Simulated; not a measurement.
The structure in question:

```cif
data_structure
_symmetry_space_group_name_H-M 'P 1'
_symmetry_Int_Tables_number 1
_cell_length_a 9.7376
_cell_length_b 8.7101
_cell_length_c 5.3400
_cell_angle_alpha 90.000
_cell_angle_beta 110.820
_cell_angle_gamma 90.000
_cell_volume 423.35
loop_
_atom_site_label
_atom_site_type_symbol
_atom_site_fract_x
_atom_site_fract_y
_atom_site_fract_z
_atom_site_occupancy
Li1 Li 0.00000 0.74152 0.75000 1
Li2 Li 0.00000 0.25848 0.25000 1
Ga1 Ga 0.00000 0.10144 0.75000 1
Ga2 Ga 0.00000 0.89856 0.25000 1
Si1 Si 0.79651 0.40939 0.76237 1
Si2 Si 0.20349 0.59061 0.23763 1
Si3 Si 0.79651 0.59061 0.26237 1
Si4 Si 0.20349 0.40939 0.73763 1
O1 O 0.14465 0.50047 0.94859 1
O2 O 0.14465 0.49953 0.44859 1
O3 O 0.85535 0.49953 0.05141 1
O4 O 0.85535 0.50047 0.55141 1
O5 O 0.61394 0.58436 0.14403 1
O6 O 0.13249 0.75975 0.17149 1
O7 O 0.38606 0.41564 0.85597 1
O8 O 0.61394 0.41564 0.64403 1
O9 O 0.38606 0.58436 0.35597 1
O10 O 0.86751 0.24025 0.82851 1
O11 O 0.13249 0.24025 0.67149 1
O12 O 0.86751 0.75975 0.32851 1
Li3 Li 0.50000 0.24152 0.75000 1
Li4 Li 0.50000 0.75848 0.25000 1
Ga3 Ga 0.50000 0.60144 0.75000 1
Ga4 Ga 0.50000 0.39856 0.25000 1
Si5 Si 0.29651 0.90939 0.76237 1
Si6 Si 0.70349 0.09061 0.23763 1
Si7 Si 0.29651 0.09061 0.26237 1
Si8 Si 0.70349 0.90939 0.73763 1
O13 O 0.64465 0.00047 0.94859 1
O14 O 0.64465 0.99953 0.44859 1
O15 O 0.35535 0.99953 0.05141 1
O16 O 0.35535 0.00047 0.55141 1
O17 O 0.11394 0.08436 0.14403 1
O18 O 0.63249 0.25975 0.17149 1
O19 O 0.88606 0.91564 0.85597 1
O20 O 0.11394 0.91564 0.64403 1
O21 O 0.88606 0.08436 0.35597 1
O22 O 0.36751 0.74025 0.82851 1
O23 O 0.63249 0.74025 0.67149 1
O24 O 0.36751 0.25975 0.32851 1
```

**Work out the structure from the coordinates.**

Formula: LiGaSi₂O₆. Space group: C2/c (No. 15). Lattice: base-centred monoclinic. Cell content 4 Li, 4 Ga, 8 Si, 24 O; Z = 4. Numbers of contacts at bonding distance: Li 4, Ga 6, Si 4 and O 2 to 4 (mean 3.0).

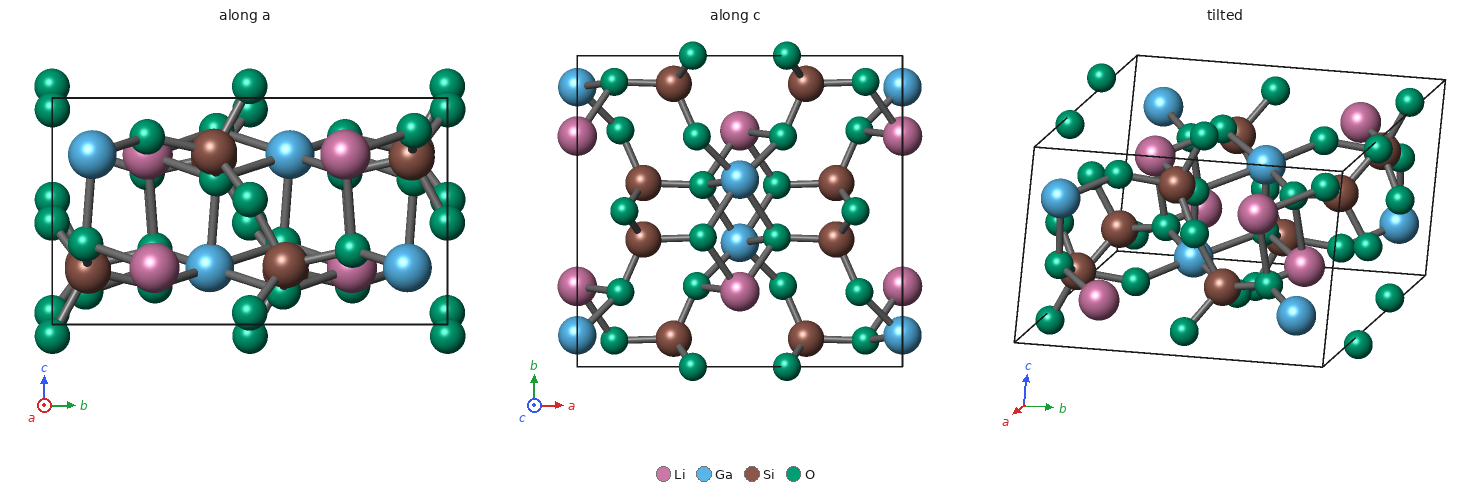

Shown here is a ball-and-stick view of the crystal, taken along the a axis, along the c axis and slightly off an axis. One conventional unit cell is framed, with atoms on its boundary repeated.

Provenance: a structure listed in the Materials Project. Earlier steps of the study may have refined or changed the cell and positions. It went into a calculation with the program.

At this level of theory the cell isn't at rest (stretched, at -7 GPa), so its distances can differ from those at equilibrium, the more so the softer the solid.

Cost: the run behind this (20 atoms in its input) needed 55 s of wall time on one thread of Intel Xeon 6975P-C (Granite Rapids). Launch command: `dft run input.yaml --threads 1 --pin off --max-ram 2560MiB --backend cpu --events-out ev --progress --plain --runs-dir out`. The host was shared, so the time is rough. The program was a development build.
